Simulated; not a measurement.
## Energy of MgTe along an even scaling of the cell

System: MgTe (F-43m, 2 atoms in the cell).
Method: Kohn-Sham DFT of a periodic cell, PBE, all-electron LAPW, scalar-relativistic, no spin polarisation.

The 7 runs differ only in the geometry, by an even scaling of the cell at fixed fractional positions. The structure derives from a Materials Project entry.

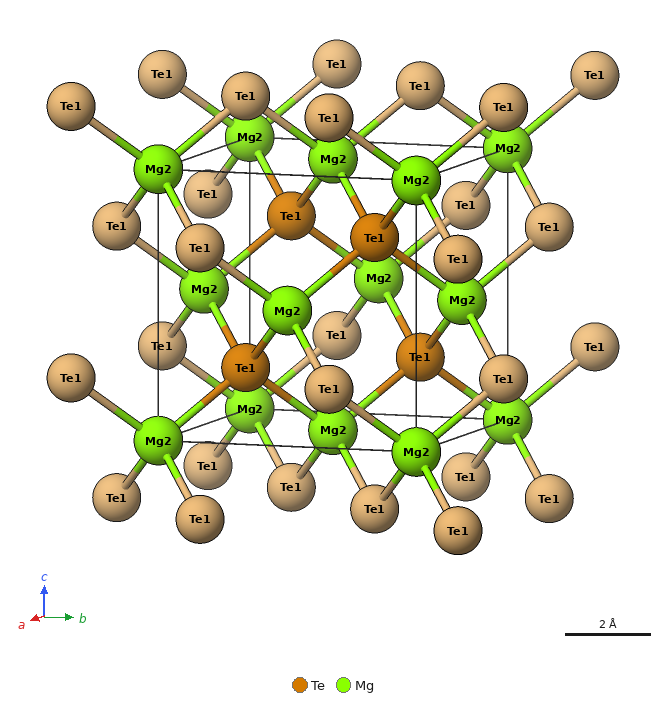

Figure 1. The structure of run 4 (ball-and-stick view of the cell 4 times as large as that of the calculation, set on its symmetry axes, seen slightly off an axis; neighbours outside the cell are drawn fainter; atoms are numbered from 1 in the order of the input).

**Input of run 4**
```yaml
crystal:
  lattice:
    - [0.0, 3.2319988239, 3.2319988239]
    - [3.2319988239, 0.0, 3.2319988239]
    - [3.2319988239, 3.2319988239, 0.0]
  atoms:
    - { symbol: Te, position: [0.25, 0.25, 0.25] }
    - { symbol: Mg, position: [0.0, 0.0, 0.0] }
kpoints:
  mp_grid: { grid: [7, 7, 7] }
scf:
  occupations: { method: fermi_dirac, width: 0.05 }
hamiltonian:
  xc: pbe
  pseudopotentials: { kind: all_electron, lapw: { basis_error: 0.0005 } }
output:
  forces: true
  stress: true
  eigenvalues: true
```

Command:
```bash
dft run input.yaml --threads 1 --pin off --max-ram 3072MiB --backend cpu --events-out ev --progress --plain --runs-dir out
```

Lattice vectors (Å) and fractional positions of run 4:
```
   0.000000    3.231999    3.231999
   3.231999    0.000000    3.231999
   3.231999    3.231999    0.000000
Te  0.250000  0.250000  0.250000
Mg  0.000000  0.000000  0.000000
```

Run 3 differs from it as follows:
```diff
-    - [0.0, 3.2319988239, 3.2319988239]
-    - [3.2319988239, 0.0, 3.2319988239]
-    - [3.2319988239, 3.2319988239, 0.0]
+    - [0.0, 3.210306903, 3.210306903]
+    - [3.210306903, 0.0, 3.210306903]
+    - [3.210306903, 3.210306903, 0.0]
```

**Results, with one run withheld**

| run | volume per atom (Å³) | free energy per atom, from the lowest run given (meV) | pressure (GPa) | gap on the mesh (eV) |
| --- | --- | --- | --- | --- |
| 1 | 31.735 | 26.50 | 3.33 | 2.70 |
| 2 | 32.410 | 14.51 | 2.38 | 2.60 |
| 3 | 33.086 | ? | ? | ? |
| 4 | 33.761 | 1.61 | 0.74 | 2.42 |
| 5 | 34.436 | 0.00 | 0.04 | 2.33 |
| 6 | 35.111 | 1.21 | −0.60 | 2.24 |
| 7 | 35.787 | 4.97 | −1.17 | 2.16 |

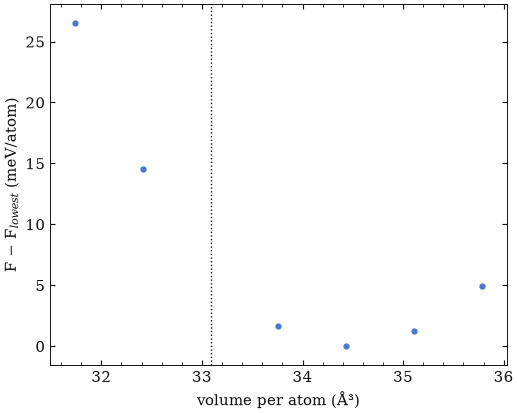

Figure 2. Free energy per atom of the runs given; the dotted line marks run 3.

Fit the runs given and predict run 3.

A cubic polynomial in V^(−2/3) (the Birch–Murnaghan form), fitted to the 6 runs given, misses them by under 0.01 meV per atom. With x = V^(−2/3) − 0.09562 Å⁻², it reads F = 1.3474 + 2231.7 x + 9.2323e+05 x² + 6.8446e+05 x³ (meV per atom). At run 3 it gives 6.33 meV per atom, and the run itself gives 6.33. The slope of the fit gives a pressure −dF/dV of 1.52 GPa there, and the run prints 1.52 GPa. The fit has its minimum at 34.473 Å³ per atom, where V d²F/dV² gives 33.9 GPa: the bulk modulus at this level, since symmetry fixes the shape and the positions. The gap on the mesh goes, without turning, from 2.70 eV in run 1 to 2.16 eV in run 7; run 3 has 2.51 eV. These are gaps of this functional on this mesh, which can miss the band edges; they aren't the measured gap.

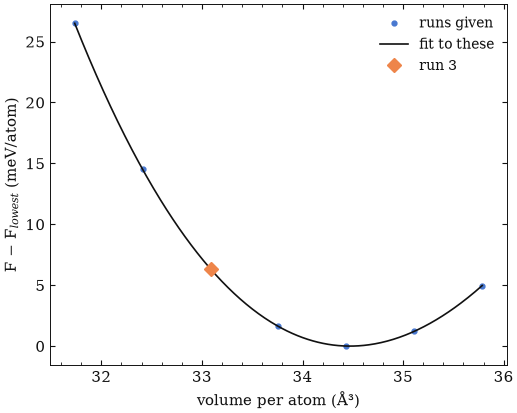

Figure 3. The fit and the withheld run.

**Output, shortened to warnings, some set-up lines, iterations and results (run 3)**
```
Basis set: ecut = 220.8945398102922 eV, 531 PW (Γ), exchange–correlation at level 2
Symmetry: 24 space group operations
k-points: 20 of 343 (time reversal used)
Initial density: superposition of atomic densities (chi_scale 0.1, normalization cell, long waves kept (reshape's long-wave potential 0.00 eV rms))
[...]
SCF iter   1: F=—  HF=-190337.679845 eV  |F-HF|=—  |Δ(HF+E_count)|=         —  Δρ=2.19e-2  dr2=6.82e-1  ethr=2.01e-3  ⟨swp⟩=2.0  Hψ=2785  notcnv=0
SCF iter   2: F=—  HF=-190337.498285 eV  |F-HF|=—  |Δ(HF+E_count)|=   1.82e-1  Δρ=7.32e-3  dr2=3.98e-2  ethr=1.17e-4  ⟨swp⟩=2.0  Hψ=2160  notcnv=0
SCF iter   3: F=—  HF=-190337.499962 eV  |F-HF|=—  |Δ(HF+E_count)|=         —  Δρ=2.92e-3  dr2=7.35e-3  ethr=1.17e-4  ⟨swp⟩=2.0  Hψ=1280  notcnv=0
SCF iter   4: F=—  HF=-190337.501620 eV  |F-HF|=—  |Δ(HF+E_count)|=   1.66e-3  Δρ=4.85e-4  dr2=1.21e-4  ethr=2.16e-5  ⟨swp⟩=2.0  Hψ=1204  notcnv=0
SCF iter   5: F=—  HF=-190337.501762 eV  |F-HF|=—  |Δ(HF+E_count)|=   1.42e-4  Δρ=6.87e-5  dr2=2.77e-6  ethr=3.56e-7  ⟨swp⟩=3.0  Hψ=1251  notcnv=0
SCF iter   6: F=—  HF=-190337.501770 eV  |F-HF|=—  |Δ(HF+E_count)|=   8.20e-6  Δρ=1.13e-5  dr2=6.89e-8  ethr=8.14e-9  ⟨swp⟩=3.0  Hψ=1280  notcnv=0
SCF iter   7: F=-190337.501770 eV  HF=-190337.501770 eV  |F-HF|=1.14e-8  |Δ(HF+E_count)|=   1.45e-7  Δρ=2.35e-6  dr2=3.95e-9  ethr=2.03e-10  ⟨swp⟩=3.0  Hψ=1280  notcnv=0
SCF 1 converged in 7 iterations: F = -190337.501770 eV  dr2 = 3.95e-9
SCF converged after 7 iterations
Free energy (F): -190337.501770 eV
Harris-Foulkes:  -190337.501770 eV  (|F-HF|=1.14e-8)
Internal energy: -190337.501770 eV  (E = F + TS)
E sigma→0 (E₀):  -190337.501770 eV
Fermi energy:    6.737438 eV
--- Per-component energies (eV) ---
  E_band       = -1557.013169
  E_kinetic    = 200717.140424
  E_xc         = -5239.842437
  E_electrostatic = -385814.799757  (all electrons and nuclei)
  E_smearing   = -0.000000  (= −TS)
  E_closure    = 0.000000  (closes the sum)
  E_atoms      = -190331.125217  (free atoms, spherical and without spin; not in F)
  Σ components = -190337.501770   (vs F -190337.501770, Δ=0.00e0)
  Basis errors (estimates in eV, not in F): energy 2.3e-4 per atom: plane waves 2.1e-4 (1.2e-4 summed), levels above the bands 4.1e-52, relativity 7.9e-9, radial functions 1.9e-5, core shells 4.0e-10; eigenvalues (radial functions only) 6.9e-7; not estimated: angular momenta, meshes, grids; target …
--- Forces (eV/Å), atoms counted from 1 ---
  atom   1  Te     0.00000000    -0.00000000     0.00000000
  atom   2  Mg     0.00000000    -0.00000000     0.00000000
  max |Σ_I F_I| component: 3.59e-17 eV/Å
--- Stress (GPa, compression-positive) ---
        1.518041       0.000000      -0.000000
        0.000000       1.518041       0.000000
       -0.000000       0.000000       1.518041
  P = ⅓ Tr σ = 1.5180 GPa (15.180 kbar)
```

Time and hardware: 7 timed runs behind this (PBE single point; inputs of 2 atoms) needed 10 to 11 s of wall time each (median 11 s), on one thread of Arm Neoverse V1. The hosts were shared, so the times are rough. The program was a development build.
